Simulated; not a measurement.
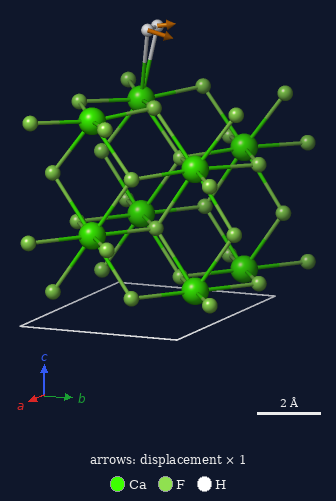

A constrained relaxation of a slab of composition Ca4HF8 (cut from the Fm-3m phase). The starting structure is drawn; orange arrows show the displacements, at their true length.

The picture is a ball-and-stick view of the cell of the calculation, outlined in the plane, without the vacuum (origin shifted), seen slightly off an axis.

Case: 1 H2 a cell, flat, over a bridge F-Ca site. The slab is the (1 1 0) face of CaF2 with H2 on it. 12 atoms are held fixed.

Theory: DFT PBE+D3(BJ), scalar-relativistic, plane waves, PAW. Settings: plane-wave cutoff 420 eV; k-point mesh 2 × 3 × 1; occupations gaussian; smearing width 0.05 eV; no spin polarisation; dipole correction; atoms relaxed in a fixed cell; force threshold 0.04 eV/Å; at most 100 steps.

### Atoms of which element are displaced furthest, and by how much?

Hydrogen: up to 0.87 Å, against 0.02 Å for fluorine.

### What did the optimiser do to the structure, and how much energy did it gain?

After 11 accepted moves (13 points after the start) the energy has fallen by 45.2 meV per cell of the calculation. The largest force component left free by the constraints goes from 0.21 to 0.013 eV/Å. 2 steps only repeated the SCF at the same geometry. The forces were under the threshold at step 2 (counted from 0), but the run went on from there. An H atom moves most: 0.87 Å at 72° to the normal (−c side). Largest moves by element: H 0.87 Å, F 0.02 Å, Ca 0.01 Å. The cell doesn't change. Near-neighbour distances that change, for instance: Ca–H 2.573 → 2.830 Å, Ca–H 2.738 → 2.707 Å, Ca–F 2.339 → 2.359 Å, Ca–F 2.339 → 2.327 Å. Cost: 2.3 min on 4 threads of Intel(R) Xeon(R) Platinum 8488C (Sapphire Rapids), on a shared host, peak memory 2.1 GiB.

Limits of the set-up: the periodic images lie only 5.5 Å apart, so the values are limited by the cell's size.
